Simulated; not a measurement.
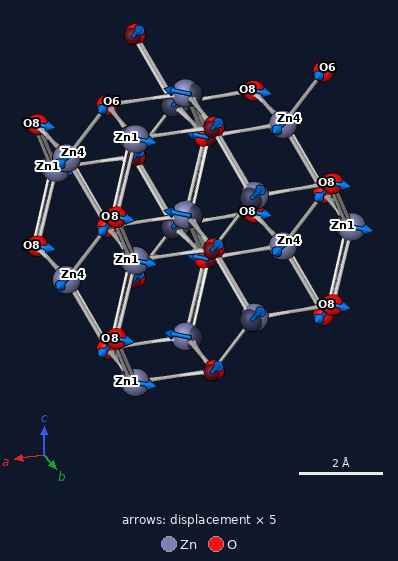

A relaxation of crystalline ZnO (set up in Pnnm). The starting structure is drawn faded, the final one solid; blue arrows show the displacements, 5 times their true length.

A ball-and-stick model of the atoms within 5.0 Å of the atom that moves most (axes of the cell of the calculation), seen from a free direction.

Case: mode 4 (52.9 1/cm) frozen in at 0.15 Å; cell and atoms relaxed.

Theory: DFT PBE, scalar-relativistic, plane waves, PAW.

Input
```yaml
crystal:
  lattice:
    - [5.6084659024, 0.0, 0.0]
    - [0.0, 5.6084659024, 0.0]
    - [0.0, 0.0, 3.2791201899]
  atoms:
    - { symbol: Zn, position: [0.2005889168, 0.1627653768, 0.5] }
    - { symbol: Zn, position: [0.7994110832, 0.8372346232, 0.5] }
    - { symbol: Zn, position: [0.7005889168, 0.3372346232, 0.0] }
    - { symbol: Zn, position: [0.2994110832, 0.6627653768, 0.0] }
    - { symbol: O, position: [0.8341685196, 0.1973122314, 0.5] }
    - { symbol: O, position: [0.1658314804, 0.8026877686, 0.5] }
    - { symbol: O, position: [0.6658314804, 0.6973122314, 0.0] }
    - { symbol: O, position: [0.3341685196, 0.3026877686, 0.0] }
basis:
  ecutwfc: 420
kpoints:
  mp_grid: { grid: [6, 6, 8] }
hamiltonian:
  xc: pbe
scf:
  occupations: { method: gaussian, width: 0.05 }
output:
  forces: true
  stress: true
  eigenvalues: true
relax:
  adjacent_minimum: "off"
  f_tol: 0.008
  max_steps: 80
  cell: { stress_tol: 0.08 }
```

Run as
```bash
dft run input.yaml --threads 2 --pin off --max-ram 5120MiB --backend cpu --events-out ev --progress --plain --runs-dir out
```

**What did the optimiser do to the structure, and how much energy did it gain?**

Over 4 accepted moves (5 points after the start) the energy falls by 4.7 meV per atom. The largest force component goes from 0.11 to 0.0015 eV/Å. The pressure goes from −0.65 to 0.01 GPa. At 1 point the geometry stayed and the basis and grid were re-selected for the new cell (energy shift of less than 0.05 meV per atom at most each time). The largest moves relative to the cell, 0.15 Å, are those of Zn1, Zn2, Zn3 and Zn4. Zn2 goes along [1 −1 0]. By element the largest moves are Zn 0.15 Å, O 0.13 Å. The drawn cell changes at constant volume: a 5.608 → 5.607 Å (0.0 %), b 5.608 → 5.610 Å (0.0 %), c unchanged at 3.279 Å. Near-neighbour distances that change, for instance: Zn1–O5 2.064 → 2.038 Å, Zn1–O6 2.029 → 2.037 Å. Among the angles between lasting bonds that change: O6–Zn2–O7 110.0° → 112.9°, O5–Zn2–O7 115.7° → 113.0°. The space group (tolerance 0.01 Å) goes from Pnnm (No. 58) to P4_2/mnm (No. 136).

Timing: the PBE cell relaxation behind this (8 atoms in its input) took 58 s of wall time on 2 threads of Arm Neoverse V2, with a peak memory of 0.56 GiB. The host was shared, and the program was a development build.
